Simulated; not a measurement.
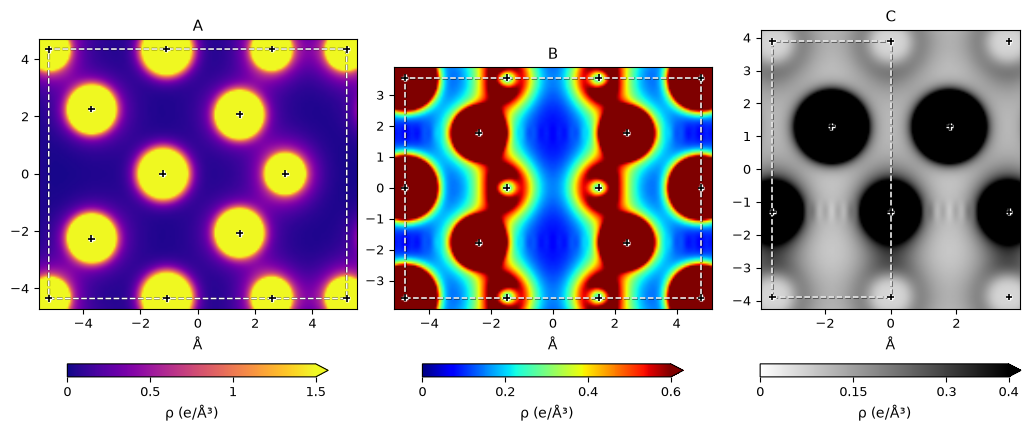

The valence electron density of 3 systems, each on a plane through atoms (crosses mark nuclei in the plane).

All numbers below come from an electronic-structure code, DFT PBE, scalar-relativistic, plane waves, PAW.

System 1: Eu₄As₇Pd₈ (cell with a defect), the (11̄0) plane of the calculation cell. No Hubbard U on the f states and no spin–orbit coupling; spin-polarised.

```cif
data_structure
_symmetry_space_group_name_H-M 'P 1'
_symmetry_Int_Tables_number 1
_cell_length_a 6.1494
_cell_length_b 6.1643
_cell_length_c 10.4003
_cell_angle_alpha 90.036
_cell_angle_beta 90.005
_cell_angle_gamma 90.001
_cell_volume 394.24
loop_
_atom_site_label
_atom_site_type_symbol
_atom_site_fract_x
_atom_site_fract_y
_atom_site_fract_z
_atom_site_occupancy
As1 As 0.25041 0.49923 0.36012 1
As2 As 0.25039 0.99934 0.87000 1
As3 As 0.75041 0.49931 0.87078 1
As4 As 0.25044 0.49957 0.10950 1
As5 As 0.75042 0.99961 0.15459 1
As6 As 0.75040 0.49941 0.62345 1
As7 As 0.25039 0.99947 0.62234 1
Eu1 Eu 0.75042 0.49955 0.24896 1
Eu2 Eu 0.25043 0.99936 0.24950 1
Eu3 Eu 0.25038 0.49932 0.75545 1
Eu4 Eu 0.75042 0.99943 0.74301 1
Pd1 Pd 0.98915 0.23752 0.00077 1
Pd2 Pd 0.51176 0.76138 0.00069 1
Pd3 Pd 0.49106 0.25921 0.50220 1
Pd4 Pd 0.00978 0.73938 0.50225 1
Pd5 Pd 0.00975 0.25923 0.50220 1
Pd6 Pd 0.49098 0.73938 0.50226 1
Pd7 Pd 0.51168 0.23751 0.00073 1
Pd8 Pd 0.98907 0.76137 0.00072 1
```

System 2: GdCo₂B₂, the (11̄0) plane of the calculation cell. Space group I4/mmm; a generated structure, not necessarily the stable one; spin-polarised.

```
Gd Co B
1.0
     3.55544   -3.55544    0.00000
    -3.55544   -3.55544    0.00000
     0.00000    0.00000   -9.58580
Gd Co B
4 8 8
Cartesian
  0.0000 0.0000 0.0000
  1.7777 -1.7777 -4.7929
  0.0000 -3.5554 0.0000
  -1.7777 -1.7777 -4.7929
  1.7777 -3.5554 -2.3964
  0.0000 -1.7777 -7.1893
  -1.7777 -3.5554 -2.3964
  0.0000 -5.3332 -7.1893
  0.0000 -1.7777 -2.3964
  1.7777 -3.5554 -7.1893
  0.0000 -5.3332 -2.3964
  -1.7777 -3.5554 -7.1893
  0.0000 0.0000 -6.2821
  1.7777 -1.7777 -1.4892
  0.0000 -3.5554 -6.2821
  -1.7777 -1.7777 -1.4892
  0.0000 0.0000 -3.3037
  1.7777 -1.7777 -8.0966
  0.0000 -3.5554 -3.3037
  -1.7777 -1.7777 -8.0966
```

System 3: GdAlGa, the (110) plane of the conventional cell. Space group P-6m2; a cell that goes back to a database of computed crystals (as listed there, or changed since), not necessarily the ambient phase; spin-polarised.

```xyz
3
Lattice="4.4950 0.0000 0.0000 -2.2475 3.8928 0.0000 0.0000 0.0000 3.6041" Properties=species:S:1:pos:R:3 pbc="T T T"
Al    0.0000    0.0000    1.8020
Ga    0.0000    2.5952    1.8020
Gd    2.2475    1.2976    0.0000
```

> Match each panel to its system.

Panel A is system 1, Eu₄As₇Pd₈: the plane holds As, Eu and Pd. As–Pd (2.54 Å): ρ at the midpoint is about 0.43 e/Å³. Panel B is system 2, GdCo₂B₂: the plane holds Gd, Co and B. Co–B (2.00 Å): the density is about 0.7 e/Å³ at the midpoint. Panel C is system 3, GdAlGa: the plane holds Al, Ga and Gd. Al–Ga (2.60 Å): ρ at the midpoint is about 0.31 e/Å³.

Wall-clock times: PBE single point (20 atoms), 5.6 s on 8 threads of Arm Neoverse V2; PBE cell relaxation (3 atoms), 85 s on 8 threads of Arm Neoverse N1; PBE relaxation (19 atoms), 24 min on 8 threads of Arm Neoverse N1. Launch command: `dft run input.yaml --threads 8 --pin off --max-ram 14336MiB --backend cpu --events-out ev --progress --plain --runs-dir out`. The times give a sense of scale, and aren't a controlled comparison. The hosts were shared, so the times are rough. The program was a development build.
